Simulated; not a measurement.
## A series of single points on CdO2

System: CdO2 (3 atoms in the cell).
Method: Kohn-Sham DFT of a periodic cell, PBE, built-in PAW, no spin polarisation.

The 6 runs differ only in the geometry, by an even scaling of the cell at fixed fractional positions. The structure derives from a Materials Project entry.

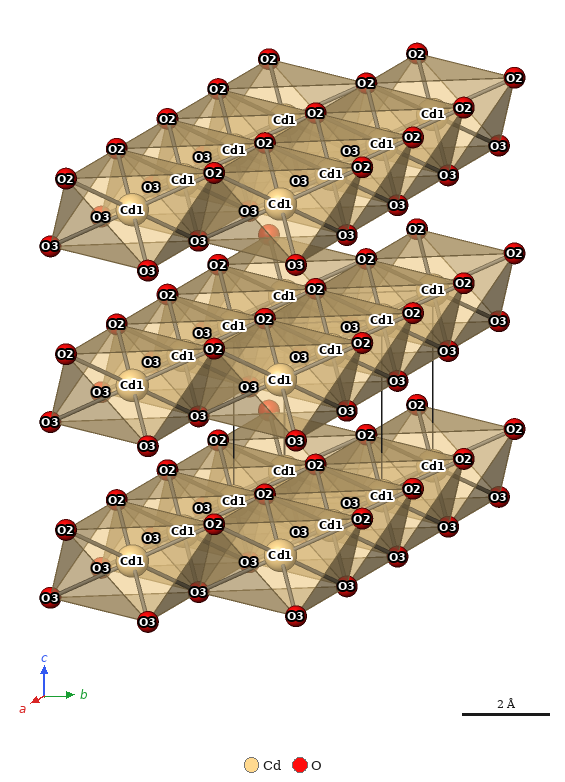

Figure 1. The structure of run 4 (polyhedral view of the cell of the calculation, repeated 3 × 1 × 2, seen slightly off an axis; polyhedra are completed across the faces of the cell; atoms are numbered from 1 in the order of the input).

## Input of run 4
```yaml
crystal:
  lattice:
    - [3.4762295762, 0.0, 0.0]
    - [-1.7381147881, 3.0105031223, 0.0]
    - [0.0, 0.0, 4.148076]
  atoms:
    - { symbol: Cd, position: [0.0, 0.0, 0.0] }
    - { symbol: O, position: [0.3333333333, 0.6666666667, 0.244219] }
    - { symbol: O, position: [0.6666666667, 0.3333333333, 0.755781] }
hamiltonian:
  xc: pbe
  pseudopotentials: { kind: paw }
kpoints:
  mp_grid: { grid: [9, 9, 7] }
scf:
  occupations: { method: fermi_dirac, width: 0.05 }
output:
  forces: true
  stress: true
  eigenvalues: true
```

Command:
```bash
dft run input.yaml --threads 2 --pin off --max-ram 5120MiB --backend cpu --events-out ev --progress --plain --runs-dir out
```

Run 5 differs from it as follows:
```diff
-    - [3.4762295762, 0.0, 0.0]
-    - [-1.7381147881, 3.0105031223, 0.0]
-    - [0.0, 0.0, 4.148076]
+    - [3.521974685, 0.0, 0.0]
+    - [-1.7609873425, 3.0501195486, 0.0]
+    - [0.0, 0.0, 4.2026622072]
```

## Results, with one run withheld

```csv
run,volume per atom (Å³),"free energy per atom, from the lowest run given (meV)",pressure (GPa)
1,13.602,0.00,−0.34
2,13.891,2.40,−2.26
3,14.181,8.04,−3.94
4,14.470,16.50,−5.42
5,15.049,?,?
6,15.338,55.78,−8.85
```

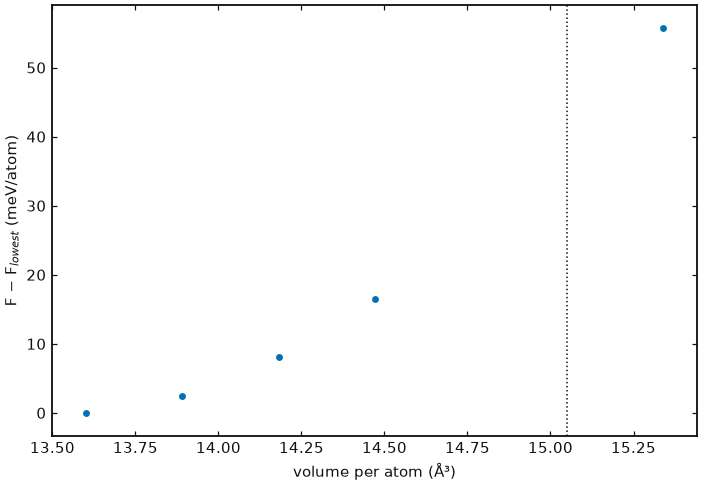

Figure 2. Free energy per atom of the runs given; the dotted line marks run 5.

Fit the runs given and predict run 5.

A cubic polynomial in V^(−2/3) (the Birch–Murnaghan form), fitted to the 5 runs given, misses them by under 0.01 meV per atom. With x = V^(−2/3) − 0.16993 Å⁻², it reads F = 10.515 − 3492.7 x + 2.8397e+05 x² + 7.4257e+05 x³ (meV per atom). At run 5 it gives 40.67 meV per atom, and the run itself gives 40.71. The slope of the fit gives a pressure −dF/dV of −7.86 GPa there, and the run prints −7.86 GPa. The fit has no minimum inside this range.

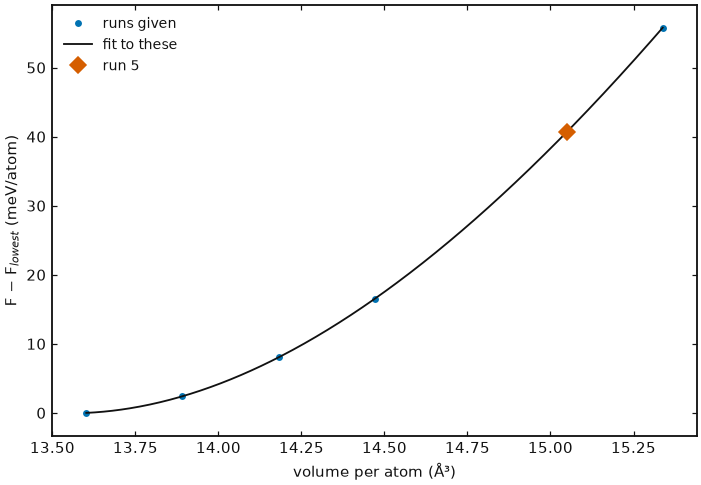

Figure 3. The fit and the withheld run.

## Output, shortened to warnings, some set-up lines, iterations and results (run 5)
```
Basis set: ecut = 420 eV, 885 PW (Γ), exchange–correlation on 48×48×60 points (8 copies of the dense FFT grid, shifted against one another)
Symmetry: 12 space group operations
k-points: 69 of 567
Initial density: superposition of atomic densities (neutral atoms: chi_scale 0, normalization atom), corrected by the library's trained network
[...]
SCF iter   1: F=—  HF=-9384.013684 eV  |F-HF|=—  |Δ(HF+E_count)|=         —  Δρ=5.60e-3  dr2=7.25e-3  ethr=1.77e-3  ⟨swp⟩=5.9  Hψ=5892  notcnv=0
SCF iter   2: F=—  HF=-9384.014333 eV  |F-HF|=—  |Δ(HF+E_count)|=   6.48e-4  Δρ=4.48e-3  dr2=2.65e-3  ethr=2.26e-5  ⟨swp⟩=2.5  Hψ=2706  notcnv=0
SCF iter   3: F=—  HF=-9384.013814 eV  |F-HF|=—  |Δ(HF+E_count)|=   5.19e-4  Δρ=1.14e-3  dr2=6.78e-4  ethr=8.27e-6  ⟨swp⟩=1.0  Hψ=1380  notcnv=0
SCF iter   4: F=—  HF=-9384.013714 eV  |F-HF|=—  |Δ(HF+E_count)|=   9.95e-5  Δρ=5.48e-4  dr2=1.74e-4  ethr=2.12e-6  ⟨swp⟩=1.0  Hψ=1380  notcnv=0
SCF iter   5: F=—  HF=-9384.013676 eV  |F-HF|=—  |Δ(HF+E_count)|=   3.85e-5  Δρ=2.02e-4  dr2=1.57e-5  ethr=5.42e-7  ⟨swp⟩=2.2  Hψ=1718  notcnv=0
SCF iter   6: F=—  HF=-9384.013725 eV  |F-HF|=—  |Δ(HF+E_count)|=   4.93e-5  Δρ=3.60e-5  dr2=2.90e-7  ethr=4.92e-8  ⟨swp⟩=2.6  Hψ=2639  notcnv=0
SCF iter   7: F=-9384.013725 eV  HF=-9384.013725 eV  |F-HF|=1.68e-9  |Δ(HF+E_count)|=   9.57e-8  Δρ=8.08e-6  dr2=2.21e-8  ethr=3.13e-10  ⟨swp⟩=5.0  Hψ=5681  notcnv=0
SCF 1 converged in 7 iterations: F = -9384.013725 eV  dr2 = 2.21e-8
SCF converged after 7 iterations
Free energy (F): -9384.013725 eV
Harris-Foulkes:  -9384.013725 eV  (|F-HF|=1.68e-9)
Internal energy: -9383.969928 eV  (E = F + TS)
E sigma→0 (E₀):  -9383.991827 eV
Entropy (-TS):   -0.043797 eV (-14.599 meV/atom)
Fermi energy:    5.794037 eV
--- Per-component energies (eV) ---
  E_band       = -529.001118
  E_kinetic    = 841.610867
  E_local      = -4312.855688  (includes V_loc(G=0)·N_el)
  E_nonlocal   = 131.387507
  E_hartree    = 1911.058314
  E_xc         = -319.682105
  E_vxc        = -403.630750  (∫ρ·V_xc dr)
  E_paw        = -4396.449607  (= ΣΔE_a)
  E_vpaw       = -607.641170  (= ΣTr[D̂ρ^β])
  E_aug_tail   = 0.004574  (compensation charges beyond the density's cutoff)
  E_ewald      = -3239.043791
  E_smearing   = -0.043797  (= −TS)
  E_closure    = 0.000000  (closes the sum)
  Σ components = -9384.013725   (vs F -9384.013725, Δ=0.00e0)
--- Forces (eV/Å), atoms counted from 1 ---
  atom   1  Cd     0.00000000    -0.00000000     0.00000000
  atom   2  O      0.00000000     0.00000000    -0.27464009
  atom   3  O      0.00000000    -0.00000000     0.27464009
  max |Σ_I F_I| component: 2.10e-30 eV/Å
--- Stress (GPa, compression-positive) ---
       -8.372833       0.000000       0.000000
        0.000000      -8.372833       0.000000
       -0.000000       0.000000      -6.822941
  P = ⅓ Tr σ = -7.8562 GPa (-78.562 kbar)
```

Timing: 6 timed runs behind this (PBE single point; inputs of 3 atoms) took 1.7 to 1.9 s of wall time each (median 1.8 s), on 2 threads of Arm Neoverse V1. The hosts were shared with other jobs. The program was a development build.
